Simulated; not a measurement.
ZnSe

Input file:

```
crystal:
  lattice:
    - [0.0, -2.8338, -2.8338]
    - [0.0, 2.8338, -2.8338]
    - [5.6676, 0.0, 0.0]
  atoms:
    - { symbol: Zn, position: [0.4735337709, 0.5264662291, 0.5] }
    - { symbol: Zn, position: [0.0264662291, -0.0264662291, 0.0] }
    - { symbol: Se, position: [-0.0186212067, 0.4813787933, 0.25] }
    - { symbol: Se, position: [0.5186212067, 0.0186212067, 0.75] }
basis:
  ecutwfc: 500
kpoints:
  mp_grid: { grid: [8, 8, 6] }
hamiltonian:
  xc: r2scan
scf:
  occupations: { method: gaussian, width: 0.05 }
output:
  forces: true
  stress: true
  eigenvalues: true
  write_density: true
  write_potential: true
  elf: true
  volumetric_format: npy
```

Launched as:

```sh
dft run input.yaml --threads 2 --pin off --max-ram 5120MiB --backend cpu --events-out ev --progress --plain --runs-dir out
```

Below, planes, directions and counts refer to the conventional cell (a = 5.67 Å, b = 5.67 Å, c = 5.67 Å, α = 90.00°, β = 90.00°, γ = 90.00°).

Space group C222₁.

Level of theory: DFT r2SCAN, scalar-relativistic, plane waves, PAW.

What will maps of the valence pseudo-density and electron localisation function show?

Zn–Se (2.44 Å): the density is about 0.49 e/Å³ at the midpoint; the ELF is about 0.65 at the midpoint.
Zn–Se (2.49 Å): ρ at the midpoint is about 0.44 e/Å³, with its minimum of 0.4 e/Å³ about 1.1 Å from Zn; the ELF is about 0.60 at the midpoint.

Does the calculation make it a metal, or give it a gap?

It is gapped, with a Kohn–Sham gap of 1.8 eV at the computed k-points, an upper bound to the gap of this method.

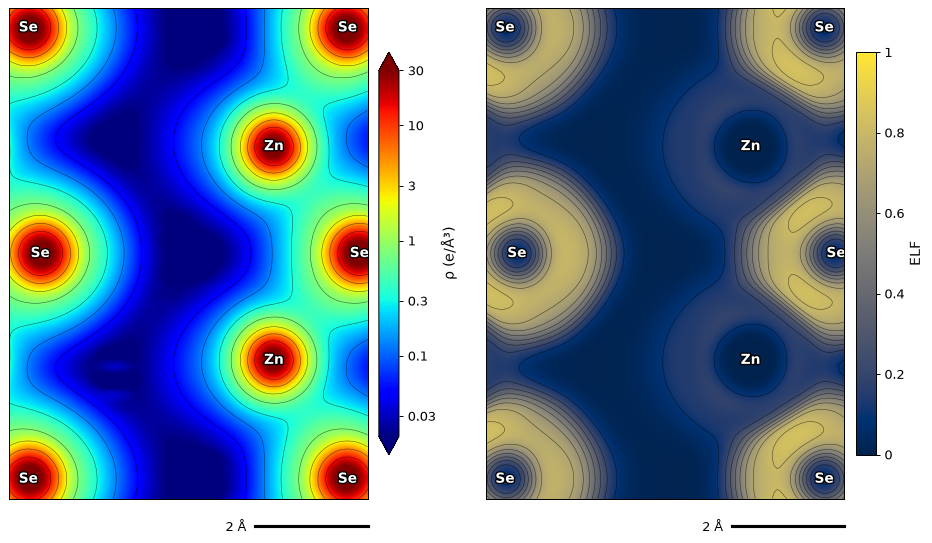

Computed valence pseudo-density and electron localisation function on the (101) plane of the conventional cell, in this order. 

Core electrons are frozen (PAW), and the valence fields are smoothed inside the atomic spheres.

The r2SCAN single point behind this (4 atoms in its input) took 29 s (wall time) on 2 threads of virtual AMD Turin (Zen 5), with a peak memory of 0.68 GiB. The host was shared, and the program was a development build.
